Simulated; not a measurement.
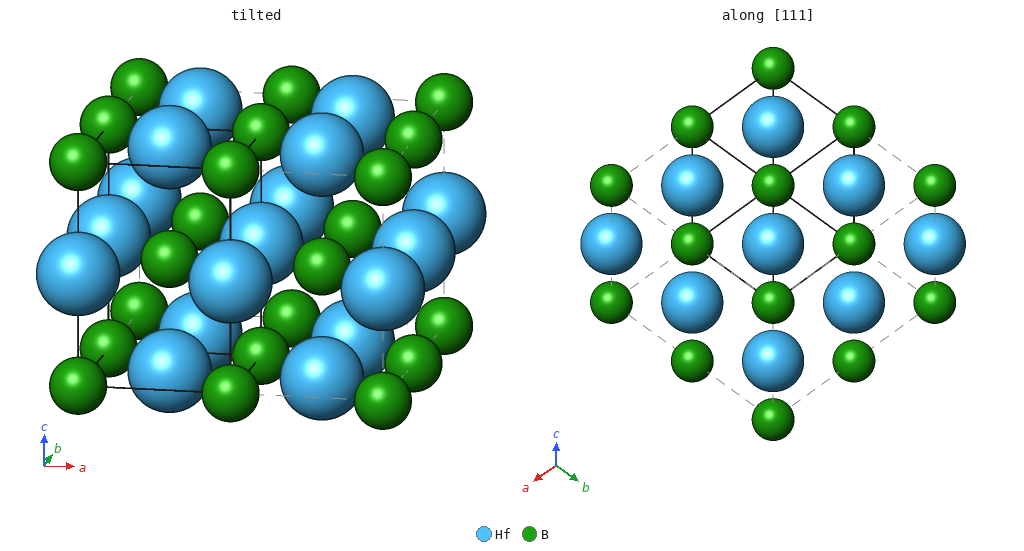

Structure drawing (spheres-only), viewed slightly off an axis and along [111]. The drawing covers 2×2×1 cells, and the solid lines enclose one conventional unit cell. Cell: a = 3.214 Å, b = 3.214 Å, c = 4.773 Å, α = 90.00°, β = 90.00°, γ = 90.00°.

Its composition is HfB. It is body-centred tetragonal, space group I4/mmm (No. 139). With Z = 2, the cell contains 2 Hf, 2 B.

Provenance: a structure as deposited in the Crystallography Open Database. The cell was then strained or its atoms displaced on purpose. An electronic-structure calculation with the program was run on it.

At this level of theory the run's own cell isn't at rest (compressed, at 31 GPa), so its distances can differ from those at equilibrium, the more so the softer the solid.

Time and hardware: the PBE single point behind this (2 atoms in its input) took 21 s on one thread of Arm Neoverse V2, with a peak memory of 0.51 GiB. The host was shared with other jobs. The program was a development build.
